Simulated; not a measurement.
**Geometry relaxation, with input and output: W₁₂S₂₃Cl (charge +1) (part 3 of 3)**

W₁₂S₂₃Cl (defect cell, 36 atoms in the cell, total charge +1); DFT PBE+D3(BJ), scalar-relativistic, plane waves, PAW, no spin polarisation; cutoff 420 eV, 2×2×2 k-mesh, Gaussian smearing of 0.01 eV. The structure derives from a Materials Project entry. It belongs to a series of runs on one base structure; here: Cl on a S site (i), charge +1, atoms relaxed at the host's cell.

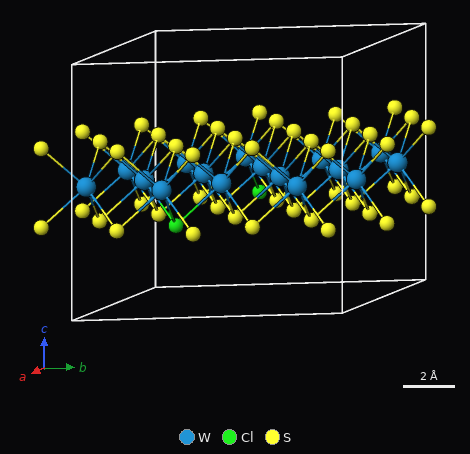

Figure 1. The geometry at step 3 of the log (ball-and-stick view of the cell of the calculation, with the vacuum cut short, seen slightly off an axis; bonded neighbours outside the cell are drawn too).

**Log, continued**
```
  k-point 7: bands = ["-74.5517", "-74.5459", "-74.5459", "-74.3126", "-74.3119", "-74.3112", "-74.2957", "-74.2952", "-74.2910", "-74.2888", "-74.2878", "-74.2867", "-38.9905", "-38.9187", "-38.9169", "-38.8722", "-38.8687", "-38.8393", "-38.7929", "-38.7585", "-38.7493", "-38.7333", "-38.7235", "-38.6881", "-38.6624", "-38.6580", "-38.6474", "-38.6070", "-38.5951", "-38.5831", "-38.5794", "-38.5760", "-38.5662", "-38.5513", "-38.5495", "-38.5465", "-38.5423", "-38.5400", "-38.5339", "-38.5326",
      "-38.5278", "-38.5256", "-38.5136", "-38.4984", "-38.4861", "-38.4817", "-38.4738", "-38.4463", "-17.6845", "-14.8362", "-14.7074", "-14.2527", "-14.1228", "-13.4301", "-13.4201", "-13.3957", "-13.3562", "-13.3416", "-13.2658", "-13.2178", "-13.1134", "-13.0461", "-13.0026", "-12.9348", "-12.8911", "-12.8858", "-12.8576", "-12.8356", "-12.7731", "-12.7475", "-12.7283", "-12.6679", "-7.0497", "-7.0172", "-6.9834", "-6.4835", "-6.4368", "-6.3854", "-6.3736", "-6.3406",
      "-6.2053", "-6.1392", "-6.0714", "-6.0442", "-5.9246", "-5.8809", "-5.7657", "-5.7118", "-5.5293", "-5.4213", "-5.3231", "-5.2400", "-5.2301", "-4.9760", "-4.8677", "-4.8153", "-4.7642", "-4.7485", "-4.7378", "-4.6936", "-4.5798", "-4.4987", "-4.4387", "-4.3093", "-4.3076", "-4.1295", "-4.0014", "-3.9860", "-3.9408", "-3.9035", "-3.8048", "-3.8045", "-3.7613", "-3.7385", "-3.7324", "-3.7050", "-3.4820", "-3.4558", "-3.2706", "-3.2081",
      "-3.0825", "-3.0473", "-3.0436", "-2.9040", "-2.8617", "-2.6983", "-2.6425", "-2.5241", "-2.5129", "-2.4987", "-2.4249", "-2.3682", "-2.3428", "-2.3362", "-2.3276", "-2.3141", "-2.2881", "-2.2801", "-2.2783", "-2.2547", "-2.0852", "-2.0323", "-1.7104", "-1.6536", "-1.3972", "-1.3480", "-1.3471", "-1.3233", "-1.2872", "-1.2735", "-1.0411", "-0.9973", "-0.8527", "-0.8330", "-0.7379", "-0.6784", "1.5269", "1.5475", "1.7419", "1.9802",
      "2.0342", "2.0602", "2.0671", "2.0981", "2.1260", "2.1418", "2.1719", "2.1774", "2.1815", "2.2510", "2.2959", "2.3125", "2.3255", "2.4270", "2.6005", "2.6180", "2.6405", "2.6529", "2.7013", "2.7840", "2.9340", "2.9794", "2.9797", "3.0150", "3.0532", "3.1879", "3.1890", "3.2137", "3.3013", "3.3089", "3.3945", "3.3962"]
--- Relaxed structure (4 steps of the walk, 4 accepted, 0 SCFs on fresh bases) ---
  F+E_penalty+E_count = -146485.64148462 eV   max|allowed force component| = 5.986e-3 eV/Å
  atoms:
    - { symbol: W, position: [0.6643750843973979, 0.164637173846345, -2.6000785137717412e-5] }
    - { symbol: W, position: [0.3327448653234789, 0.9996590365109991, 0.00029819778931776397] }
    - { symbol: W, position: [0.5013299563928237, 0.3336015634567845, 0.00038501112853290496] }
    - { symbol: W, position: [0.16728150409763282, 0.16695073715925846, 0.00029935785689183336] }
    - { symbol: W, position: [0.8333394521357056, 0.0015922940040380325, 0.00038684364042482195] }
    - { symbol: W, position: [0.6666883901990476, 0.667544067521949, 0.00029736274547122145] }
    - { symbol: W, position: [0.3339318138918228, 0.5002527106987555, 0.0002993656291969936] }
    - { symbol: W, position: [0.0023033646919499717, 0.33360258454468905, -2.575325456967619e-5] }
    - { symbol: W, position: [0.49939627646796014, 0.8330088413383819, 0.0002989163870263606] }
    - { symbol: W, position: [0.16534724731183612, 0.6656112664343883, 0.00038550546007572975] }
    - { symbol: W, position: [0.8333381954394234, 0.5025645781537266, -2.8651581708197434e-5] }
    - { symbol: W, position: [-9.689625215192343e-6, 0.834194308238045, 0.0002969846519807513] }
    - { symbol: Cl, position: [0.8333409185626733, 0.3335990998837241, 0.903204114796568] }
    - { symbol: S, position: [0.49852610723359725, 0.16589659611404603, 0.9070318517575632] }
    - { symbol: S, position: [0.666228587984784, 0.5013054435315166, 0.9070294576845582] }
    - { symbol: S, position: [0.3344847009386811, 0.33360189324908207, 0.9073085528695146] }
    - { symbol: S, position: [0.0010431703244253993, 0.16649483812851637, 0.9070329328275946] }
    - { symbol: S, position: [0.8333394360551751, 0.8347493779316587, 0.907306909122669] }
    - { symbol: S, position: [0.5000049578959112, 0.6669355233205136, 0.9072156318216246] }
    - { symbol: S, position: [0.16814971032536824, 0.5007095585153708, 0.9070324104550133] }
    - { symbol: S, position: [0.6656356844222978, -0.001210440406610379, 0.9070317233913606] }
    - { symbol: S, position: [0.33219264340741567, 0.8324554464967832, 0.9073078989491975] }
    - { symbol: S, position: [0.00044816266710634434, 0.6684140048144578, 0.9070294423985922] }
    - { symbol: S, position: [0.1666727604970943, 0.00026888001317298445, 0.907215940619784] }
    - { symbol: S, position: [0.833339235309602, 0.33360330678316535, 0.09087168204018743] }
    - { symbol: S, position: [0.500410567461836, 0.16582708568162746, 0.09351032776753022] }
    - { symbol: S, position: [0.6681871607434439, 0.5013756888111348, 0.09350900577150112] }
    - { symbol: S, position: [0.33431530288505507, 0.33360188368157945, 0.09346564039660864] }
    - { symbol: S, position: [0.0011135620056081652, 0.16845059304610688, 0.09351244274552624] }
    - { symbol: S, position: [0.8333400531899907, 0.8345732527350016, 0.09346479426028409] }
    - { symbol: S, position: [0.5000077493451368, 0.666936075644004, 0.09365184101731884] }
    - { symbol: S, position: [0.16626450869285514, 0.4987555465320756, 0.09351215544230272] }
    - { symbol: S, position: [0.6655644355244953, 0.000674348532536134, 0.09351264141615538] }
    - { symbol: S, position: [0.33236360765824124, 0.8326279501199745, 0.09346506242473739] }
    - { symbol: S, position: [-0.001510223176293568, 0.666527620411043, 0.09350923195621674] }
    - { symbol: S, position: [0.16667078482163628, 0.00026527142216046655, 0.0936505483000896] }
```

**Trajectory as extended XYZ (Å, eV, eV/Å), 4 frames, from step=1 to step=4**
```
36
Lattice="0.0000 -10.9456 0.0000 9.4792 5.4728 0.0000 0.0000 0.0000 16.9395" Properties=species:S:1:pos:R:3:forces:R:3 step=1 energy=-146485.58386
W     1.5472   -6.3516    0.0115    0.3178  -0.4586  -0.4072
W     9.4849    1.8209    0.0052   -0.1336   0.2493  -0.0247
W     3.1617   -3.6778    0.0060   -0.0002   0.1870  -0.0433
W     1.5842   -0.9060    0.0052   -0.1265  -0.2176  -0.0124
W     0.0285   -9.1052    0.0061   -0.1661  -0.0835  -0.0204
W     6.3174   -3.6518    0.0051    0.1502   0.2409  -0.0314
W     4.7394   -0.9061    0.0051    0.1332  -0.2150  -0.0146
W     3.1641    1.7905   -0.0006   -0.0491   0.1968  -0.0770
W     7.9063   -0.9120    0.0051   -0.2689   0.0081  -0.0176
W     6.2955    1.8409    0.0062    0.1893  -0.1151  -0.0349
W     4.7848   -6.3709    0.0293   -0.4569   0.0541  -0.8534
W     7.8954    4.5616    0.0051    0.2800  -0.0159  -0.0317
Cl    3.1714   -7.2952   15.2579   -0.0488   0.0588   0.6128
S     1.5712   -4.5525   15.3563    0.0149   0.0263   0.0712
S     4.7519   -4.5532   15.3563    0.0120  -0.1317   0.2195
S     3.1617   -1.8403   15.3776    0.0021   0.0166  -0.0384
S     1.5813    0.9005   15.3565    0.0058   0.0271   0.0715
S     7.9157   -4.5506   15.3778   -0.0202  -0.0052  -0.0344
S     6.3212   -1.8234   15.3697   -0.0012   0.0002   0.0541
S     4.7425    0.9007   15.3565    0.0168   0.0083   0.0624
S    -0.0092   -7.2899   15.3570    0.0571   0.0315   0.1214
S     7.8867    0.9217   15.3778    0.0112  -0.0102  -0.0376
S     6.3326    3.6557   15.3566   -0.0291   0.0103   0.1491
S     0.0020   -1.8230   15.3699   -0.0031   0.0009   0.0599
S     3.1616   -7.2964    1.5329   -0.0537  -0.0167   0.0337
S     1.5712   -4.5660    1.5929   -0.0034   0.0239   0.0760
S     4.7520   -4.5664    1.5931    0.0166  -0.0015   0.0925
S     3.1618   -1.8363    1.5771    0.0003   0.0010   0.0121
S     1.5930    0.9072    1.5929    0.0946   0.0665  -0.0657
S     7.9122   -4.5526    1.5769    0.0074   0.0094   0.0200
S     6.3211   -1.8233    1.5826    0.0008   0.0019  -0.0248
S     4.7309    0.9070    1.5930   -0.0802   0.0553  -0.0481
S     0.0022   -7.2834    1.5924    0.0517   0.0423   0.0028
S     7.8903    0.9194    1.5770   -0.0089  -0.0005   0.0179
S     6.3212    3.6625    1.5930    0.0876  -0.0474   0.1695
S     0.0019   -1.8230    1.5827    0.0005   0.0021  -0.0291
36
Lattice="0.0000 -10.9456 0.0000 9.4792 5.4728 0.0000 0.0000 0.0000 16.9395" Properties=species:S:1:pos:R:3:forces:R:3 step=2 energy=-146485.60498
W     1.5668   -6.3851   -0.0078   -0.1778   0.2006   0.0991
W     9.4674    1.8442    0.0069    0.0837  -0.3112   0.0118
W     3.1630   -3.6490    0.0066    0.0132  -0.1034   0.0541
W     1.5755   -0.9315    0.0076    0.1628   0.2003  -0.0061
W     0.0033   -9.1177    0.0079    0.0972   0.0358   0.0228
W     6.3402   -3.6245    0.0069   -0.1341  -0.3245   0.0183
W     4.7517   -0.9318    0.0081   -0.1932   0.2020  -0.0058
W     3.1610    1.7975   -0.0032    0.0299   0.0012   0.0128
W     7.8788   -0.9052    0.0073    0.3006   0.0503   0.0011
W     6.3234    1.8267    0.0073   -0.1700   0.0852   0.0416
W     4.7498   -6.3675   -0.0146    0.2572  -0.0363   0.1524
W     7.9260    4.5684    0.0065   -0.3047   0.0671   0.0202
Cl    3.1549   -7.3068   15.2907    0.0524   0.0207  -0.0768
S     1.5683   -4.5454   15.3785    0.0305  -0.0161  -0.1275
S     4.7605   -4.5320   15.3731   -0.0708  -0.0371  -0.1184
S     3.1637   -1.8281   15.3654   -0.0110  -0.0620   0.0420
S     1.5712    0.8914   15.3748    0.0073   0.0107  -0.0886
S     7.9072   -4.5539   15.3642    0.0626   0.0181   0.0450
S     6.3227   -1.8197   15.3549   -0.0001   0.0016   0.0727
S     4.7530    0.8909   15.3762    0.0003   0.0312  -0.0967
S    -0.0247   -7.2939   15.3731    0.0441  -0.0142  -0.0844
S     7.8978    0.9169   15.3638   -0.0421   0.0415   0.0514
S     6.3469    3.6549   15.3767   -0.0679  -0.0062  -0.1236
S     0.0035   -1.8217   15.3564    0.0072  -0.0053   0.0580
S     3.1648   -7.3003    1.5363   -0.0134   0.0035  -0.0009
S     1.5673   -4.5768    1.5702    0.0509   0.0433   0.0697
S     4.7602   -4.5675    1.5736   -0.0718   0.0147   0.0160
S     3.1632   -1.8278    1.5909   -0.0060  -0.0782  -0.0388
S     1.5950    0.9046    1.5762   -0.0213   0.0081   0.0716
S     7.9069   -4.5545    1.5925    0.0493   0.0147  -0.0589
S     6.3234   -1.8201    1.6043   -0.0044  -0.0066  -0.0749
S     4.7290    0.9050    1.5754    0.0396   0.0185   0.0709
S     0.0013   -7.2781    1.5761    0.0277  -0.0406   0.0376
S     7.8985    0.9165    1.5926   -0.0459   0.0530  -0.0586
S     6.3133    3.6754    1.5682    0.0216  -0.0700   0.0536
S     0.0030   -1.8217    1.6022   -0.0039  -0.0105  -0.0634
36
Lattice="0.0000 -10.9456 0.0000 9.4792 5.4728 0.0000 0.0000 0.0000 16.9395" Properties=species:S:1:pos:R:3:forces:R:3 step=3 energy=-146485.64133
W     1.5594   -6.3703   -0.0008    0.0072  -0.0043   0.0071
W     9.4762    1.8289    0.0052   -0.0019  -0.0014  -0.0003
W     3.1622   -3.6622    0.0062    0.0004   0.0042   0.0021
W     1.5824   -0.9172    0.0053    0.0013  -0.0008  -0.0008
W     0.0156   -9.1124    0.0064   -0.0034  -0.0022   0.0018
W     6.3276   -3.6438    0.0051    0.0014  -0.0019  -0.0004
W     4.7421   -0.9171    0.0053   -0.0014  -0.0012  -0.0006
W     3.1622    1.7990   -0.0007    0.0003   0.0099   0.0071
W     7.8963   -0.9074    0.0053   -0.0002   0.0018  -0.0005
W     6.3090    1.8333    0.0063    0.0027  -0.0020   0.0018
W     4.7650   -6.3702   -0.0010   -0.0069  -0.0039   0.0070
W     7.9074    4.5654    0.0051   -0.0004   0.0016  -0.0004
Cl    3.1621   -7.2959   15.3034    0.0010   0.0008  -0.0367
S     1.5723   -4.5485   15.3639    0.0010  -0.0019   0.0042
S     4.7522   -4.5482   15.3637   -0.0009  -0.0036   0.0051
S     3.1623   -1.8356   15.3698   -0.0001   0.0015  -0.0034
S     1.5780    0.8993   15.3640    0.0022   0.0022   0.0045
S     7.9130   -4.5528   15.3697   -0.0021  -0.0013  -0.0031
S     6.3220   -1.8227   15.3685   -0.0002  -0.0006  -0.0101
S     4.7466    0.8993   15.3640   -0.0022   0.0026   0.0041
S    -0.0120   -7.2924   15.3639    0.0030   0.0009   0.0047
S     7.8909    0.9200   15.3697    0.0013  -0.0008  -0.0028
S     6.3365    3.6533   15.3638   -0.0028   0.0004   0.0047
S     0.0026   -1.8228   15.3685   -0.0004   0.0000  -0.0101
S     3.1623   -7.2957    1.5375    0.0002   0.0002   0.0166
S     1.5720   -4.5698    1.5843   -0.0011   0.0012  -0.0033
S     4.7525   -4.5697    1.5842    0.0012   0.0000  -0.0033
S     3.1623   -1.8341    1.5830    0.0001   0.0016   0.0023
S     1.5966    0.9097    1.5845    0.0009  -0.0009  -0.0039
S     7.9114   -4.5537    1.5829   -0.0015  -0.0007   0.0021
S     6.3221   -1.8228    1.5863   -0.0002  -0.0003   0.0066
S     4.7279    0.9098    1.5845   -0.0006  -0.0009  -0.0038
S     0.0064   -7.2814    1.5845   -0.0007   0.0010  -0.0037
S     7.8922    0.9192    1.5830    0.0014  -0.0011   0.0020
S     6.3180    3.6644    1.5842    0.0013   0.0001  -0.0030
S     0.0025   -1.8229    1.5862    0.0001  -0.0001   0.0065
36
Lattice="0.0000 -10.9456 0.0000 9.4792 5.4728 0.0000 0.0000 0.0000 16.9395" Properties=species:S:1:pos:R:3:forces:R:3 step=4 energy=-146485.64149
W     1.5606   -6.3709   -0.0004   -0.0006   0.0003  -0.0004
W     9.4759    1.8288    0.0051   -0.0005   0.0006  -0.0002
W     3.1623   -3.6616    0.0065    0.0000   0.0000  -0.0005
W     1.5826   -0.9173    0.0051   -0.0004  -0.0007  -0.0002
W     0.0151   -9.1127    0.0066    0.0001   0.0001  -0.0006
W     6.3277   -3.6440    0.0050    0.0004   0.0008  -0.0002
W     4.7420   -0.9173    0.0051    0.0006  -0.0007  -0.0002
W     3.1623    1.8005   -0.0004   -0.0001  -0.0006  -0.0002
W     7.8962   -0.9073    0.0051   -0.0009  -0.0002  -0.0002
W     6.3094    1.8329    0.0065   -0.0001  -0.0001  -0.0005
W     4.7639   -6.3709   -0.0005    0.0007   0.0003  -0.0005
W     7.9075    4.5655    0.0050    0.0008   0.0002  -0.0002
Cl    3.1622   -7.2957   15.2998    0.0001   0.0003  -0.0042
S     1.5726   -4.5487   15.3646    0.0007  -0.0008  -0.0003
S     4.7519   -4.5487   15.3646   -0.0007  -0.0009   0.0000
S     3.1623   -1.8354   15.3693    0.0000   0.0001  -0.0008
S     1.5782    0.8998   15.3647    0.0001   0.0008  -0.0002
S     7.9127   -4.5530   15.3693   -0.0001   0.0000  -0.0006
S     6.3220   -1.8228   15.3677   -0.0001   0.0001   0.0001
S     4.7463    0.8998   15.3646   -0.0002   0.0007  -0.0002
S    -0.0115   -7.2924   15.3646    0.0009  -0.0002   0.0001
S     7.8910    0.9198   15.3693    0.0001  -0.0001  -0.0008
S     6.3360    3.6532   15.3646   -0.0010  -0.0002   0.0000
S     0.0025   -1.8229   15.3678    0.0001   0.0001  -0.0002
S     3.1623   -7.2956    1.5393   -0.0001   0.0001   0.0060
S     1.5719   -4.5697    1.5840    0.0001  -0.0002   0.0009
S     4.7526   -4.5698    1.5840   -0.0001   0.0000   0.0009
S     3.1623   -1.8335    1.5833    0.0000   0.0002   0.0006
S     1.5968    0.9097    1.5841   -0.0001   0.0000   0.0006
S     7.9110   -4.5539    1.5832    0.0001   0.0001   0.0006
S     6.3220   -1.8229    1.5864   -0.0001   0.0001  -0.0008
S     4.7278    0.9097    1.5840    0.0000  -0.0001   0.0006
S     0.0064   -7.2813    1.5841    0.0001  -0.0001   0.0005
S     7.8926    0.9189    1.5832    0.0000  -0.0001   0.0007
S     6.3181    3.6643    1.5840   -0.0001   0.0000   0.0008
S     0.0025   -1.8229    1.5864    0.0002   0.0001  -0.0005
```

**Key numbers**

| quantity | value |
| --- | --- |
| outcome | converged |
| electrons treated | 312 |
| free energy | −146485.6415 eV |
| Fermi energy | 0.453 eV |
| gap on the k-point mesh | 1.75 eV |
| final volume | 1757.55 Å³ |
| largest force (length of the vector) at the end | 0.006 eV/Å |
| hardware | 4 threads of Intel Xeon @ 2.50GHz (Skylake/Cascade Lake), 12 GiB of memory available, shared host |
| wall time | 5 min (CPU time 19 min) |
| peak memory | 6.8 GiB |

**Notes**

The cell is charged and computed with a neutralising background, so its energy and pressure depend on the cell and aren't those of a real crystal. Spin–orbit coupling is left out, which matters for W.
